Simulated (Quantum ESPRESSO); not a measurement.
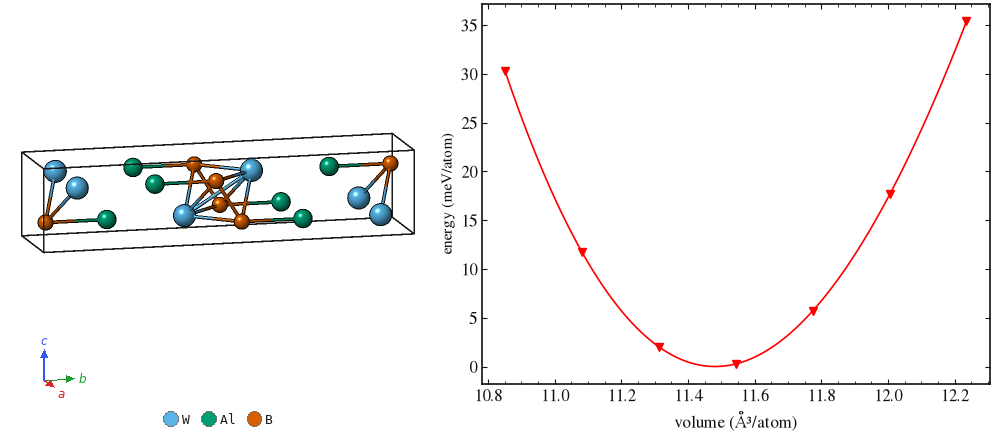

Figure. Energy against volume for AlBW, space group Cmcm (No. 63). The conventional cell is drawn beside the plot.

A third-order Birch–Murnaghan fit gives V0 = 11.48 Å³/atom, B0 = 255 GPa and B′ = 4.1. The energy is 30.28 meV/atom at volume 10.85 Å³/atom and 35.42 meV/atom at 12.24 Å³/atom; the lowest computed point is at volume 11.54 Å³/atom (0.27 meV/atom), and no other minimum shows.

Calculation (Quantum ESPRESSO 7.5): plane-wave DFT, no spin polarisation; energies at scaled volumes of the given cell, shape and fractions fixed, counted from the fit's minimum, third-order Birch-Murnaghan fit. Level: PBEsol.

- k mesh: 9×9×9
- occupations: Fermi–Dirac
- smearing width: 0.05 eV
- potentials: GBRV 1.5 PBEsol
- wave cutoff: 761.9 eV
- density cutoff: 6095 eV

Cell as given: a = 7.141 Å, b = 7.141 Å, c = 3.104 Å, α = 90.00°, β = 90.00°, γ = 154.06°; 6 atoms.

Limits of the calculation: the atomic fractions, and in a volume scan the shape, are frozen while scaling, which makes layered, chain and framework solids too stiff.

Timing: the PBEsol equation of state behind this (6 atoms in its input) needed 16 min on 2 MPI ranks of Arm Neoverse V2. The command was `OMP_NUM_THREADS=1 mpirun -n 2 pw.x -nk 2 -in pw.in > pw.out`. The host was shared, so the time is rough.
